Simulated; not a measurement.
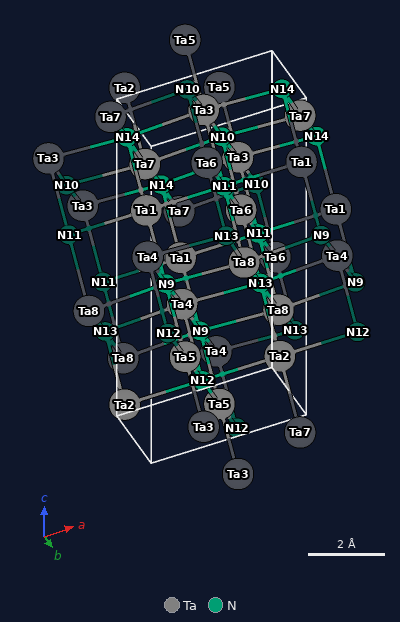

*The structure as given in the input (ball-and-stick view of the cell of the calculation, seen at an oblique angle; neighbours outside the cell are drawn fainter; atoms are numbered from 1 in the order of the input). An atom can appear more than once, as a periodic image.*

# Single-point calculation of Ta4N3

System: Ta4N3 (14 atoms in the cell).
Method: DFT PBEsol, scalar-relativistic, plane waves, PAW, no spin polarisation.

The structure derives from a Materials Project entry. It belongs to a series of runs on one base structure; here: the crystal above the cut slid by 0.5 of the vector 1 a1 + 0 a2 (4.357 Å). Figures and captions count atoms from 1; the log counts them from 0 in places.

## The input
```yaml
crystal:
  lattice:
    - [-4.3571443853, 0.0, 0.0]
    - [0.0, -4.3571443853, 0.0]
    - [-2.1785721926, 0.0, 8.5453519637]
  atoms:
    - { symbol: Ta, position: [0.1902, 0.0, 0.6196] }
    - { symbol: Ta, position: [-0.0598, 0.5, 0.1196] }
    - { symbol: Ta, position: [-0.4401768722, 0.0, 0.8803537444] }
    - { symbol: Ta, position: [0.3098231278, 0.5, 0.3803537444] }
    - { symbol: Ta, position: [0.4402, 0.0, 0.1196] }
    - { symbol: Ta, position: [-0.3098, 0.5, 0.6196] }
    - { symbol: Ta, position: [0.0705768722, 0.5, 0.8588462556] }
    - { symbol: Ta, position: [0.8205768722, 1.0, 0.3588462556] }
    - { symbol: "N", position: [0.3152, 1.0, 0.3696] }
    - { symbol: "N", position: [-0.4348, 0.5, 0.8696] }
    - { symbol: "N", position: [-0.3098, 0.0, 0.6196] }
    - { symbol: "N", position: [0.4402, 0.5, 0.1196] }
    - { symbol: "N", position: [0.8152, 0.5, 0.3696] }
    - { symbol: "N", position: [0.0652, 0.0, 0.8696] }
basis:
  ecutwfc: 420
kpoints:
  mp_grid: { grid: [9, 9, 5] }
hamiltonian:
  xc: pbesol
scf:
  occupations: { method: gaussian, width: 0.15 }
output:
  forces: true
  stress: true
  eigenvalues: true
  write_density: true
  write_potential: true
  elf: true
  volumetric_format: npy
```

Machine: 2 threads of AMD EPYC (Zen 5), 16 GiB of memory available, shared host.

Launch command:
```bash
dft run input.yaml --threads 2 --pin off --max-ram 5120MiB --backend cpu --events-out ev --progress --plain --runs-dir out
```

## The program's output
```
Warning: crystal.symmetry: narrowed to the stabiliser of the k-point mesh — unitary ops 4 → 2; excluded 2 operations that carry a point of the 9×9×5 mesh (shift [0, 0, 0]) off the mesh (the run samples exactly the mesh kpoints.mp_grid names, as under crystal.symmetry.detect: false, and its converged state has the mesh's symmetry, not the crystal's; ε∞, the Born charges and the force constants of a linear response (`dielectric:` by the response, `phonons.method: dfpt`) are averaged over those of the crystal's operations that the state keeps within a tolerance, where `mesh_tensors`, `unaveraged_element` or `gamma_mean_max_change_ev_ang2` stands beside them; a row that `dielectric.field_direction` solves alone is averaged likewise, with nothing beside; a Γ-centred mesh of equal divisions is mapped onto itself by every operation and keeps the whole group, as does a half-shifted one under kpoints.further_shifts: images)
Engine: dft, x86_64-unknown-linux-gnu
Pseudopotentials: kind: paw
Pseudopotential: Ta, paw, valence charge 13, recommended cutoff 420 eV (normal), Ta.paw
Pseudopotential: N, paw, valence charge 5, recommended cutoff 420 eV (normal), N.paw
Functional definition: PBEsol
  exchange = pbesol_x
  correlation = pbesol_c
Crystal: 14 atoms, lattice volume = 162.231 Å³
Basis set: ecut = 420 eV, 3177 PW (Γ), exchange–correlation on 60×60×120 points (8 copies of the dense FFT grid, shifted against one another)
Bands: 81, of which v1, the nominal top of the filled ones, is band 67 counted from 1 (66 counted from 0)
Symmetry: 2 space group operations
k-points: 115 of 405 (time reversal used)
Non-local potential: Ta, projectors of the file, l = 0: 3, l = 1: 2, l = 2: 2, l = 3: 1
Non-local potential: N, projectors of the file, l = 0: 2, l = 1: 2, l = 2: 1
PAW form: soft (Blöchl's): semilocal exchange-correlation on the pseudo side does not see the compensation charge
PAW frozen core: Ta, regenerated for the run's functional, and the local potential with it (the file was generated under x = pbe(κ = 0.804, μ = 0.2195149727645171), c = pbe(β = 0.06672455060314922))
PAW frozen core: N, regenerated for the run's functional, and the local potential with it (the file was generated under x = pbe(κ = 0.804, μ = 0.2195149727645171), c = pbe(β = 0.06672455060314922))
PAW one-centre angular grid: Ta, 590 points (default); XC on 64 Gauss nodes
PAW one-centre angular grid: N, 110 points (default); XC on 64 Gauss nodes
Initial density: superposition of atomic densities (neutral atoms: chi_scale 0, normalization atom), corrected by the library's trained network
Initial wavefunctions: pseudopotential atomic-orbital guess
Functional: x = pbesol(κ = 0.804, μ = 0.12345679012345678), c = pbesol(β = 0.046)
SCF iter   1: F=—  HF=-80726.921985 eV  |F-HF|=—  |Δ(HF+E_count)|=         —  Δρ=1.82e-2  dr2=1.22e0  ethr=1.77e-3  ⟨swp⟩=5.8  Hψ=36195  notcnv=0
preconditioner: auto → Kerker (q_TF=auto, 2.643 Å⁻¹)  [metal: Δε(μ)=0.007 eV  Ē_g=8.331 eV  σ=0.150 eV  W_gap=0.03  n_scr=48 (ndim 8)  ℏωp=24.4 eV  f_vac=0.000  D(μ)=7.68/eV (n_scr^D=60)]
SCF iter   2: F=—  HF=-80726.824579 eV  |F-HF|=—  |Δ(HF+E_count)|=   9.74e-2  Δρ=9.76e-3  dr2=3.91e-1  ethr=9.12e-4  ⟨swp⟩=1.0  Hψ=10810  notcnv=0
SCF iter   3: F=—  HF=-80726.778710 eV  |F-HF|=—  |Δ(HF+E_count)|=   4.59e-2  Δρ=1.45e-3  dr2=1.69e-2  ethr=2.91e-4  ⟨swp⟩=2.0  Hψ=9274  notcnv=0
SCF iter   4: F=—  HF=-80726.776587 eV  |F-HF|=—  |Δ(HF+E_count)|=   2.12e-3  Δρ=5.17e-4  dr2=1.16e-3  ethr=1.26e-5  ⟨swp⟩=2.1  Hψ=10538  notcnv=0
SCF iter   5: F=—  HF=-80726.776465 eV  |F-HF|=—  |Δ(HF+E_count)|=   1.22e-4  Δρ=1.45e-4  dr2=6.91e-5  ethr=8.66e-7  ⟨swp⟩=2.0  Hψ=11751  notcnv=0
SCF iter   6: F=—  HF=-80726.776767 eV  |F-HF|=—  |Δ(HF+E_count)|=   3.02e-4  Δρ=4.10e-5  dr2=5.19e-6  ethr=5.15e-8  ⟨swp⟩=2.0  Hψ=13051  notcnv=0  defer=32
SCF iter   7: F=—  HF=-80726.776766 eV  |F-HF|=—  |Δ(HF+E_count)|=   8.18e-7  Δρ=8.13e-6  dr2=2.61e-7  ethr=3.87e-9  ⟨swp⟩=2.3  Hψ=12994  notcnv=0  defer=32
SCF iter   8: F=-80726.776766 eV  HF=-80726.776766 eV  |F-HF|=5.63e-9  |Δ(HF+E_count)|=   2.94e-8  Δρ=1.79e-6  dr2=8.75e-9  ethr=7.46e-11  ⟨swp⟩=16.3  Hψ=66428  notcnv=0
SCF 1 converged in 8 iterations: F = -80726.776766 eV  dr2 = 8.75e-9
  greatest PAW one-centre occupation: 1.000 electrons in one spin orbital (limit 2), on the Ta atom at site 6 (counted from 0), in its partial waves of l = 0
SCF converged after 8 iterations
Free energy (F): -80726.776766 eV
Harris-Foulkes:  -80726.776766 eV  (|F-HF|=5.63e-9)
Internal energy: -80726.691975 eV  (E = F + TS)
E sigma→0 (E₀):  -80726.734371 eV
Entropy (-TS):   -0.084791 eV (-6.057 meV/atom)
Fermi energy:    20.316721 eV
--- Per-component energies (eV) ---
  E_band       = -487.146092
  E_kinetic    = 3757.929825
  E_local      = -4902.813506  (includes V_loc(G=0)·N_el)
  E_nonlocal   = 424.505140
  E_hartree    = 1693.037001
  E_xc         = -2107.233447
  E_vxc        = -2105.243955  (∫ρ·V_xc dr)
  E_paw        = -66923.773482  (= ΣΔE_a)
  E_vpaw       = -1047.598375  (= ΣTr[D̂ρ^β])
  E_aug_tail   = 0.001872  (compensation charges beyond the density's cutoff)
  E_ewald      = -12670.223143
  E_core_change = 1.877765  (= ΣΔE_core)
  E_smearing   = -0.084791  (= −TS)
  E_closure    = 0.000000  (closes the sum)
  Σ components = -80726.776766   (vs F -80726.776766, Δ=0.00e0)
--- Forces (eV/Å), atoms counted from 1 ---
  atom   1  Ta    -0.00180067     0.00000000     0.41273542
  atom   2  Ta     0.00303245     0.00000000     7.26496504
  atom   3  Ta    -0.00230240     0.00000000    -9.36697977
  atom   4  Ta     0.00208820     0.00000000    -0.33173182
  atom   5  Ta     0.00288323     0.00000000    11.18795023
  atom   6  Ta    -0.00096824     0.00000000     0.04705206
  atom   7  Ta    -0.00182146     0.00000000    -6.32808610
  atom   8  Ta    -0.00231813     0.00000000    -0.45557025
  atom   9  N     -0.00024278     0.00000000    -0.92028386
  atom  10  N     -0.00057191     0.00000000    -4.04470015
  atom  11  N      0.00097348     0.00000000     0.33266901
  atom  12  N     -0.00134024     0.00000000     4.15137133
  atom  13  N      0.00075236     0.00000000    -0.08352939
  atom  14  N      0.00163624     0.00000000    -1.86582660
  max |Σ_I F_I| component: 3.52e-5 eV/Å
--- Stress (GPa, compression-positive) ---
       -4.114597       0.000000      -0.006835
        0.000000      -2.767544       0.000000
       -0.006835       0.000000      48.964110
  P = ⅓ Tr σ = 14.0273 GPa (140.273 kbar)
--- Band table (eV; the first three rows and the last of 115) ---
  k-point 0: bands = ["-48.3362", "-48.2658", "-48.1907", "-47.9963", "-47.8996", "-47.6338", "-47.2238", "-47.0562", "-17.1945", "-15.7222", "-15.2951", "-15.2945", "-14.9607", "-14.9270", "-14.8736", "-14.8601", "-14.8597", "-14.7145", "-14.7067", "-14.7056", "-14.6713", "-14.5513", "-14.3141", "-14.3018", "-14.1250", "-14.0951", "-13.9330", "-13.8912", "-13.5376", "-13.4222", "-12.8144", "-12.3253", "2.4705", "3.3259", "3.4075", "3.6317", "4.2807", "5.2218", "13.1295", "13.6570", "14.1103", "14.1652", "14.2017", "14.5553", "14.9001", "14.9333", "15.2712", "15.3448", "15.5531", "15.8036", "15.8149", "15.9563", "15.9745", "16.1610", "16.2557", "16.3859", "17.0019", "17.2808", "17.3865", "17.4025", "17.6914", "18.5978", "18.6823", "18.6904", "19.1752", "19.3192", "19.3544", "19.8216", "20.3201", "20.3302", "20.3797", "21.0494", "21.4957", "21.5102", "22.3758", "22.9613", "23.0763", "23.4208", "23.4440", "23.8420", "24.0499"]
  k-point 1: bands = ["-48.3362", "-48.2657", "-48.1908", "-47.9962", "-47.8996", "-47.6338", "-47.2238", "-47.0562", "-17.1944", "-15.7201", "-15.2968", "-15.2931", "-14.9790", "-14.9188", "-14.8842", "-14.8594", "-14.8590", "-14.7147", "-14.7112", "-14.6974", "-14.6702", "-14.5359", "-14.3096", "-14.2990", "-14.1323", "-14.0965", "-13.9294", "-13.8931", "-13.5371", "-13.4220", "-12.8169", "-12.3269", "2.5126", "3.3232", "3.3598", "3.6173", "4.2895", "5.2351", "13.1149", "13.7035", "14.1172", "14.1755", "14.1906", "14.7626", "14.9033", "14.9288", "15.2939", "15.3165", "15.3180", "15.6915", "15.8004", "15.8492", "15.8694", "16.1901", "16.2236", "16.5905", "17.0653", "17.2227", "17.4696", "17.5376", "17.6425", "18.3154", "18.8258", "19.0293", "19.0623", "19.1041", "19.4155", "19.4712", "20.2048", "20.6544", "20.7138", "21.0497", "21.5256", "21.9757", "22.2666", "22.3357", "23.1967", "23.3383", "23.4443", "23.8254", "23.8479"]
  k-point 2: bands = ["-48.3361", "-48.2657", "-48.1910", "-47.9962", "-47.8996", "-47.6338", "-47.2239", "-47.0562", "-17.1943", "-15.7168", "-15.3005", "-15.2898", "-15.0055", "-14.9055", "-14.8991", "-14.8596", "-14.8555", "-14.7295", "-14.7078", "-14.6856", "-14.6688", "-14.5117", "-14.3016", "-14.2944", "-14.1445", "-14.0988", "-13.9240", "-13.8962", "-13.5363", "-13.4216", "-12.8210", "-12.3295", "2.5951", "3.2303", "3.3601", "3.5936", "4.3016", "5.2558", "13.1635", "13.7798", "14.1728", "14.1813", "14.1921", "14.5825", "14.9092", "14.9225", "15.0564", "15.2844", "15.3409", "15.7679", "15.7844", "15.8712", "15.8973", "16.1677", "16.2213", "16.9352", "17.0474", "17.2067", "17.5498", "17.6361", "17.7657", "17.8401", "18.6276", "18.6795", "18.7894", "18.9342", "19.7333", "19.7372", "20.3099", "21.0845", "21.1824", "21.4355", "21.5136", "21.6012", "22.1122", "22.6582", "23.0623", "23.1690", "23.3811", "23.5334", "23.6728"]
  k-point 114: bands = ["-48.3266", "-48.2722", "-48.1897", "-47.9930", "-47.9042", "-47.6351", "-47.2221", "-47.0585", "-17.1989", "-15.7738", "-15.4462", "-15.3534", "-15.1651", "-15.0027", "-14.9909", "-14.8054", "-14.7984", "-14.7705", "-14.7274", "-14.5895", "-14.5487", "-14.5037", "-14.3653", "-14.2108", "-14.1576", "-14.0335", "-14.0131", "-13.8356", "-13.5506", "-13.3779", "-12.8000", "-12.3142", "4.4058", "4.4775", "4.7692", "5.1863", "5.6587", "6.5827", "10.8980", "11.0549", "11.7005", "11.7953", "11.9442", "12.0545", "13.1067", "13.1573", "13.2307", "13.2651", "13.3460", "13.4656", "13.9646", "14.0374", "14.1713", "14.5413", "14.7087", "17.4911", "18.2819", "18.4225", "18.4601", "18.6391", "18.7086", "19.3742", "19.4445", "19.7290", "19.9626", "20.6635", "20.8674", "21.1476", "21.4470", "22.0500", "22.2596", "22.4717", "22.6994", "22.7636", "22.8648", "22.9517", "23.0320", "23.1980", "23.3925", "23.6903", "24.0820"]
```

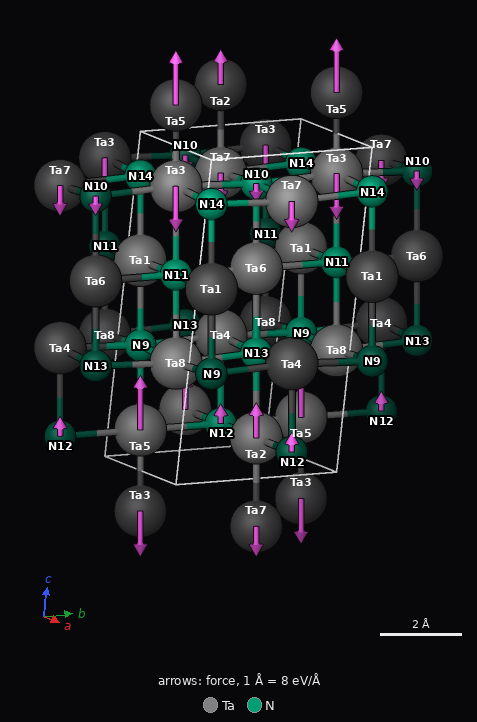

*Forces on the atoms as pink arrows (ball-and-stick view of the cell of the calculation, seen slightly off an axis; neighbours outside the cell are drawn fainter; atoms are numbered from 1 in the order of the input); the smallest are left out.*

The largest act on Ta5 (11.19 eV/Å); Ta3 (9.37 eV/Å); Ta2 (7.26 eV/Å); Ta7 (6.33 eV/Å), among others. The geometry is not a stationary point of this energy.

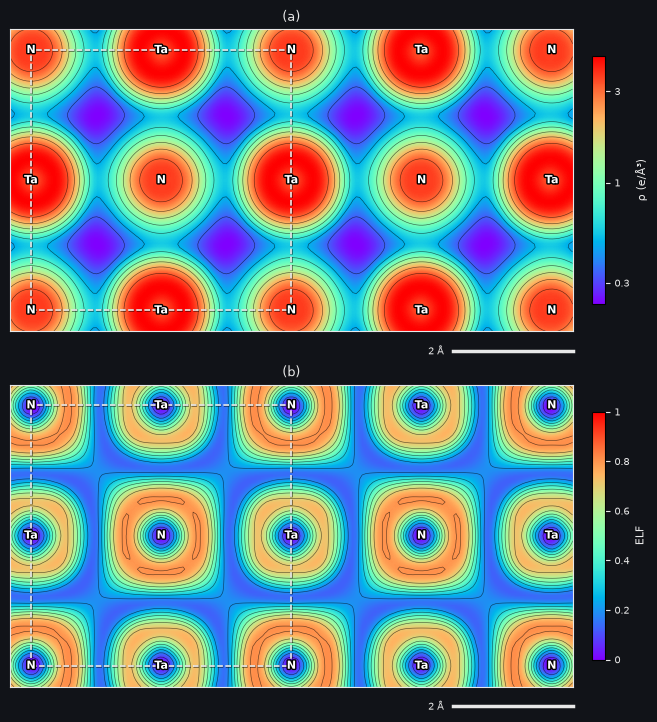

*(a) valence pseudo-density; (b) electron localisation function on the (001) plane of the conventional cell.*

Atoms in the plane: Ta and N. Ta–N (2.18 Å): the density is about 0.56 e/Å³ at the midpoint; the ELF is about 0.15 at the midpoint (no shared pair; the contact is polar). Away from the nuclei the density in this plane falls to 0.23 e/Å³ at its lowest. The strong features right at Ta lie inside the PAW spheres (semicore, d or f shells) and say nothing about bonding. The plotted fields are those of the smooth pseudo-waves, so they aren't physical inside the PAW spheres.

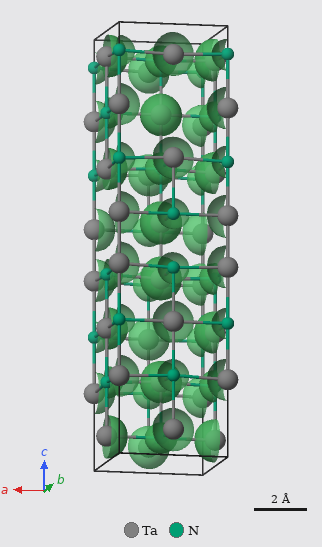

*Isosurface of the valence electron density at 1.5 e/Å³ (green), seen at an oblique angle. Sticks mark near contacts. The outline is the cell set on symmetry axes.*

At this value the density breaks into separate islands; it holds about 55 % of the electrons treated as valence (semicore included). It is pinched off along the Ta–Ta (2.04 Å), Ta–N (2.14 Å), Ta–N (2.18 Å) and Ta–Ta (2.23 Å) contacts. On the grid the lowest density along these lines, outside the cores, is 0.98 e/Å³ (Ta–Ta, 2.04 Å), 0.62 e/Å³ (Ta–N, 2.14 Å), 0.57 e/Å³ (Ta–N, 2.18 Å) and 0.87 e/Å³ (Ta–Ta, 2.23 Å).

## Key numbers

```csv
quantity,value
outcome,converged
space group (tolerance 0.01 Å),Amm2 (38)
electrons treated,134
free energy,−80726.7768 eV
Fermi energy,20.317 eV
gap on the k-point mesh,none (metallic)
pressure,14.03 GPa
largest force (length of the vector),11.188 eV/Å
wall time,28 s (CPU time 55 s)
peak memory,1.2 GiB
```

## Notes

The program warns: the k-point mesh lowers the symmetry that the run can use. Spin–orbit coupling is left out, which matters for Ta.
